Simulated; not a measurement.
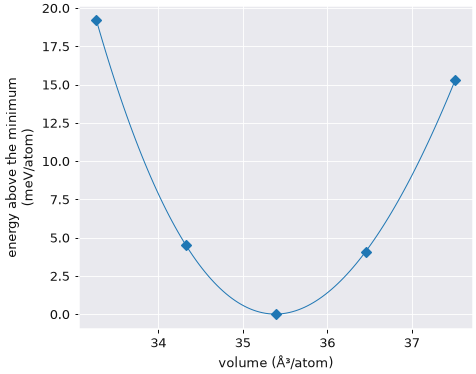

The plot gives the computed energy above the minimum against volume.

How it was computed, with an electronic-structure code: third-order Birch-Murnaghan fit to density functional energies at scaled volumes of the given relaxed cell, shape and atoms relaxed at each volume (as far as symmetry leaves them free); energies count from the fitted minimum; plane waves with PAW datasets, Γ-centred k mesh. Level: r2SCAN, no spin polarisation.

**For which of these solids was it computed?**
A. Sn, Fd-3m (No. 227)
B. P, Imma (No. 74)
C. AlCu₃, Fm-3m (No. 225)

A, Sn: energy above the minimum from 0.0 meV/atom to 19.2 meV/atom, V0 35.38 Å³/atom, B0 42.9 GPa. The others give: AlCu₃, energy above the minimum from 0.0 meV/atom to 23.1 meV/atom, V0 12.08 Å³/atom, B0 151 GPa; P, energy above the minimum from 0.0 meV/atom to 10.8 meV/atom, V0 16.02 Å³/atom, B0 49.3 GPa.

For P, limits of the calculation: pressure derivative unusual.

For Sn, limits of the calculation: the gap is small or closes, and spin-orbit coupling could change it.

Time and hardware: 15 of the runs behind this (inputs of 2 to 4 atoms) took 4.9 to 79 s of wall time each (median 15 s), on one thread of Intel Xeon 6975P-C (Granite Rapids) or Intel Xeon Platinum 8259CL (Skylake/Cascade Lake). The hosts were shared with other jobs. The program was a development build.
